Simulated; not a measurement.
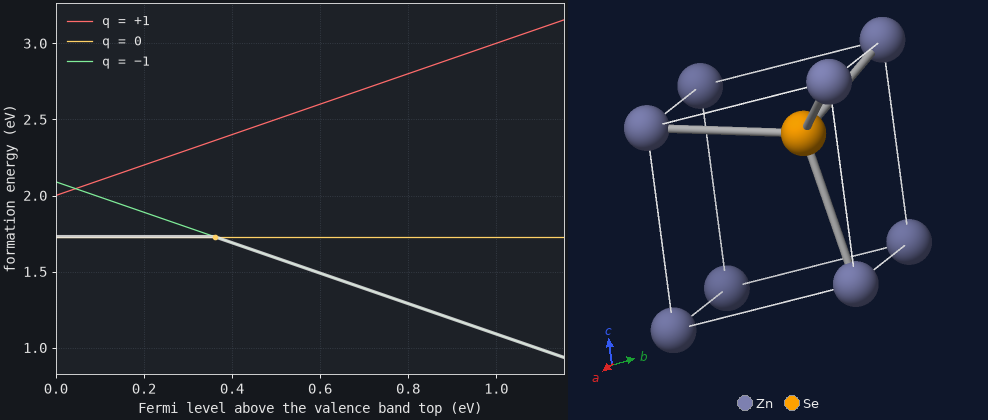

Method: charge states of a point defect in a periodic supercell, each relaxed, energies over the elements' standard states with the Fermi level at the host's valence band top, point-charge and potential alignment terms added, no band filling term, levels over that top; plane waves with PAW datasets; energies extrapolated to zero smearing. Level: PBE, allowed.

- host atoms in supercell: 32
- wave cutoff: 420 eV
- k mesh: 2×2×2
- occupations: Gaussian
- smearing width: 0.01 eV
- k shift: (0.5, 0.5, 0.5) (mesh steps)
- start displacement: 0 Å
- defect kind: substitution
- removed element: Zn
- added element: Cu
- defect place: (0, 0, 0) (fraction of the host cell vector)
- host gap: 1.155 eV
- static dielectric xx yy zz: (10.79, 10.79, 10.79)

Cell as given: a = 4.053 Å, b = 4.053 Å, c = 4.053 Å, α = 60.00°, β = 60.00°, γ = 60.00°; 2 atoms.

Caption: Formation energy of each charge state against the Fermi level for substitution (removed Zn, added Cu) in ZnSe. The thick line follows the lowest charge state; the axis spans the host's computed gap. The cell is drawn beside the plot.

The stable charge changes at 0.36 eV (0/−1) above the valence band top. Of the charges run, the lowest is 0 at the valence band top, −1 at mid-gap and −1 at the conduction band bottom, 1.16 eV higher. With the Fermi level at mid-gap the formation energy is 1.5 eV against the elements' standard states.

Caveats: charged cell in a neutralising background; coarse k mesh; narrow smearing for a metal; potential alignment in doubt; small supercell; starting moments lost; symmetry that the supercell leaves at the site kept.

Wall time of the runs with 32 atoms in the input: PBE single point, 12 s; PBE relaxation (3 runs), 2.8 to 3.8 min each. They ran on 4 threads of Intel Xeon Platinum 8488C (Sapphire Rapids). Launch command: `dft run input.yaml --threads 4 --pin off --max-ram 10240MiB --backend cpu --events-out ev --progress --plain --runs-dir out`. This isn't a like-for-like benchmark. The machines were shared, so the times are rough. The program was a development build.
